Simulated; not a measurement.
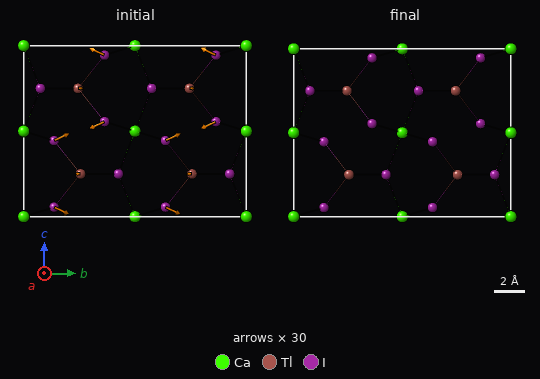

The structure of solid CaTlI₃ (built on the database structure type) before (left) and after (right) a relaxation, at one scale. The orange arrows give the displacements (the part carried along by the change of the cell is left out), 30 times their true length.

Style: ball-and-stick. Shown: the conventional cell (2 times the calculation's cell), along the a axis. Lengths and directions refer to the drawn axes.

Computed with an electronic-structure code, DFT, PBEsol, plane waves, PAW. Set-up: plane-wave cutoff 420 eV; k-point mesh 6 × 6 × 2; occupations fermi dirac; smearing width 0.03 eV; no spin polarisation; cell and atoms relaxed; force threshold 0.01 eV/Å; at most 120 steps.

### Describe what moved and what it gained.

Over 4 accepted moves (5 points after the start) the energy falls by 9.4 meV per atom. Largest force component: 0.051 eV/Å at the start, 0.0043 eV/Å at the end. The pressure goes from −1.17 to 0.01 GPa. At 1 point the geometry stayed and the basis and grid were re-selected for the new cell (energy shift of 0.3 meV per atom at most each time). The largest moves relative to the cell, 0.041 Å, are those of I atoms. By element the largest moves are I 0.041 Å, Tl 0.013 Å. Ca stays in place. The volume changes by −6.2 %, with a 4.579 → 4.485 Å (−2.0 %), b 15.175 → 14.803 Å (−2.5 %), c 11.652 → 11.437 Å (−1.8 %). Near-neighbour distances that change, for instance: I–Tl 3.690 → 3.600 Å, I–Tl 3.446 → 3.380 Å, Ca–I 3.127 → 3.066 Å, Ca–I 3.158 → 3.109 Å. The space group stays Cmcm (No. 63). The run took 2.4 min on 4 threads of AMD EPYC (Zen 3), on a shared host, peak memory 1.5 GiB.
